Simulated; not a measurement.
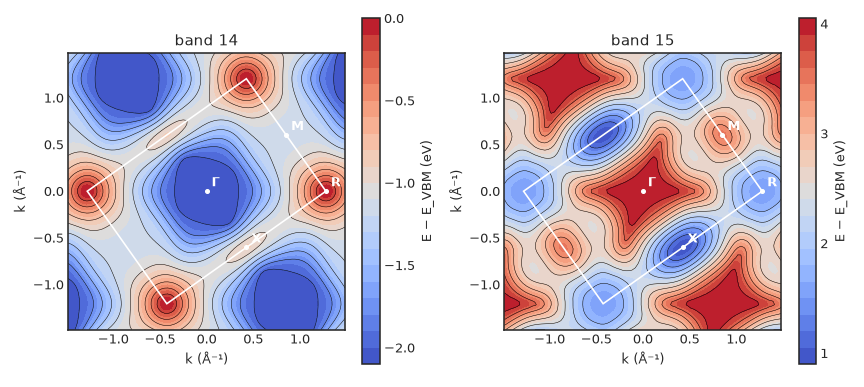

Two bands of CsAu (Pm-3m) over the plane through Γ, R and M: the highest mostly filled and the lowest mostly empty one.

These are results of DFT PBEsol, scalar-relativistic, plane waves, PAW; levels and slopes on a dense k mesh at the converged density, not measurements. No spin polarisation. Mesh 28×28×28, interpolated with the band slopes. Unrelaxed database geometry.

### Give both levels and their distance at the named points.

| point | lower band (eV) | upper band (eV) | distance (eV) |
| --- | --- | --- | --- |
| Γ | −2.09 | 4.00 | 6.09 |
| R | 0.00 | 1.53 | 1.53 |
| M | −1.15 | 3.50 | 4.65 |
| X | −0.89 | 0.89 | 1.78 |

### Where are the band edges of the whole zone?

The valence band has one maximum at R, mass 0.18 mₑ in all directions; the conduction band has three equivalent minima at X, principal masses 0.13, 0.41 and 0.41 mₑ. The gap is indirect, 0.89 eV at this level of theory, which underestimates gaps and can reorder valleys that lie close.

Spin-orbit coupling, left out here, can change the gap, its kind, the place of the band edges and the masses, since the compound holds Cs and Au.

The run behind this (2 atoms in its input) took 44 s on one thread of Arm Neoverse V1, with a peak memory of 0.72 GiB. The command was `dft run input.yaml --threads 1 --pin off --max-ram 3072MiB --backend cpu --events-out ev --progress --plain --runs-dir out`. The host was shared with other jobs. The program was a development build.
